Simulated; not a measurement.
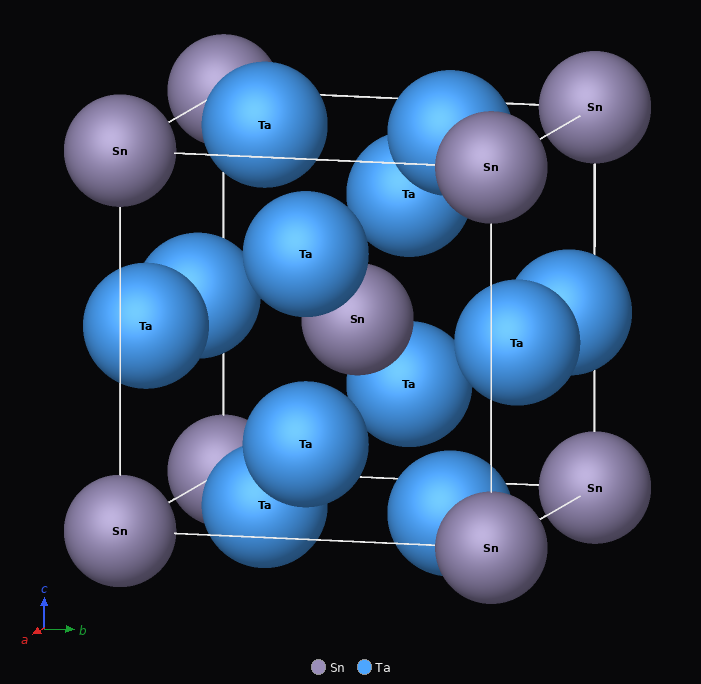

The crystal in a spheres-only representation, seen slightly off an axis. The frame is the simulation cell; atoms at its boundary are shown with their periodic copies.

```yaml
crystal:
  lattice:
    - [5.25723, 0.00000, 0.00000]
    - [0.00000, 5.25723, 0.00000]
    - [0.00000, 0.00000, 5.25723]
  atoms:
    - { symbol: Sn, position: [0.00000, 0.00000, 0.00000] }
    - { symbol: Sn, position: [0.50000, 0.50000, 0.50000] }
    - { symbol: Ta, position: [0.25000, 0.00000, 0.50000] }
    - { symbol: Ta, position: [0.50000, 0.75000, 0.00000] }
    - { symbol: Ta, position: [0.75000, 0.00000, 0.50000] }
    - { symbol: Ta, position: [0.50000, 0.25000, 0.00000] }
    - { symbol: Ta, position: [0.00000, 0.50000, 0.75000] }
    - { symbol: Ta, position: [0.00000, 0.50000, 0.25000] }
```

The numbers come from an electronic-structure code, DFT, PAW plane waves, PBE, using plane waves up to 420 eV, 5×5×5 k-mesh, Gaussian smearing of 0.013 eV, no spin polarisation.

List the Bader charges.

Ta +0.25 e; Sn -0.75 e.

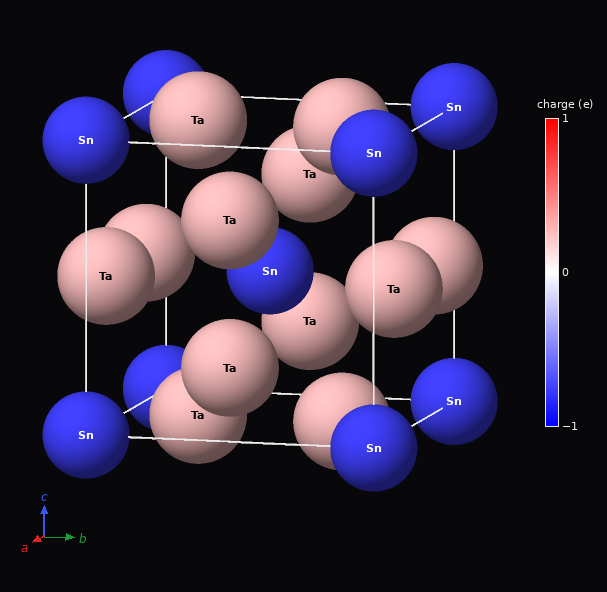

The atoms coloured by those charges.

Note that this is a structure as deposited in the Crystallography Open Database, scaled to 98.9 % of the listed volume, and that it hasn't been relaxed. An electronic-structure calculation with the program was run on it.

At this level of theory the cell isn't at rest (compressed, at 7 GPa), so its distances can differ from those at equilibrium, the more so the softer the solid.

Timing: the run behind this (8 atoms in its input) took 76 s of wall time on one thread (processor not recorded). The program was a development build.
